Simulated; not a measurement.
System: MnIr, space group Pm-3m (No. 221).

Structure:
```
CELL_PARAMETERS angstrom
3.03030 0.00000 0.00000
0.00000 3.03030 0.00000
0.00000 0.00000 3.02680
ATOMIC_POSITIONS crystal
Mn 0.50000 0.50000 0.50000
Ir 0.00000 0.00000 0.00000
```

One of the inputs:
```
crystal:
  lattice:
    - [2.7258966415, 0.0, 0.0]
    - [0.0, 2.7258966415, 0.0]
    - [0.0, 0.0, 3.643]
  atoms:
    - { symbol: Mn, position: [0.5, 0.5, 0.5], spin: 3.72 }
    - { symbol: Ir, position: [0.0, 0.0, 0.0] }
basis:
  ecutwfc: 500
kpoints:
  mp_grid: { grid: [16, 16, 12] }
hamiltonian:
  xc: r2scan
scf:
  occupations: { method: gaussian, width: 0.1 }
output:
  forces: true
  stress: true
  eigenvalues: true
  populations: true
magnetization:
  spin_polarized: true
relax:
  adjacent_minimum: "off"
  f_tol: 0.005
  max_steps: 80
  cell: { stress_tol: 0.05 }
```

Command:
```bash
dft run input.yaml --threads 1 --pin off --max-ram 2560MiB --backend cpu --events-out ev --progress --plain --runs-dir out
```

Calculation: third-order Birch-Murnaghan fit to density functional energies at scaled volumes of the given relaxed cell, shape and atoms relaxed at each volume; energies count from the fitted minimum; plane waves with PAW datasets, Γ-centred k mesh. Level: r2SCAN, collinear spin. The state reached is ferromagnetic.

```json
{"setting": "wave cutoff", "value": "500 eV"}
{"setting": "k mesh", "value": "16×16×12"}
{"setting": "occupations", "value": "Gaussian"}
{"setting": "smearing width", "value": "0.1 eV"}
```

Predict the energy above the minimum, pressure and largest moment against volume. The volume takes the values 13.063, 13.480, 13.897, 14.314, 14.731 Å³/atom.

A third-order Birch–Murnaghan fit gives V0 = 13.89 Å³/atom, B0 = 236 GPa and B′ = 5.2. The energy above the minimum is 41.6 meV/atom at volume 13.063 Å³/atom and 33.0 meV/atom at 14.731 Å³/atom; the lowest computed point is at volume 13.897 Å³/atom (0.0 meV/atom). The pressure falls from 17.12 GPa at volume 13.063 Å³/atom to −11.85 GPa at 14.731 Å³/atom, and changes sign near 13.90 Å³/atom. The largest moment rises from 3.51 μB at volume 13.063 Å³/atom to 3.73 μB at 14.731 Å³/atom. The solid is metallic at every point.

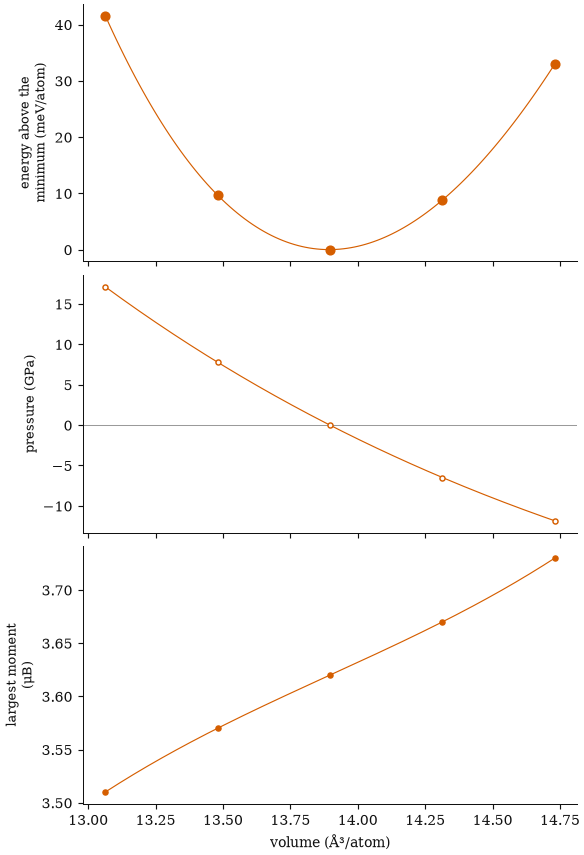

Limits of the calculation: state may not be the lowest.

Timing: 4 of the runs behind this (r2SCAN fixed-volume relaxation; inputs of 2 atoms) took 3.3 to 3.8 min of wall time each, on one thread of AMD EPYC (Zen 3). The hosts were shared with other jobs. The program was a development build.
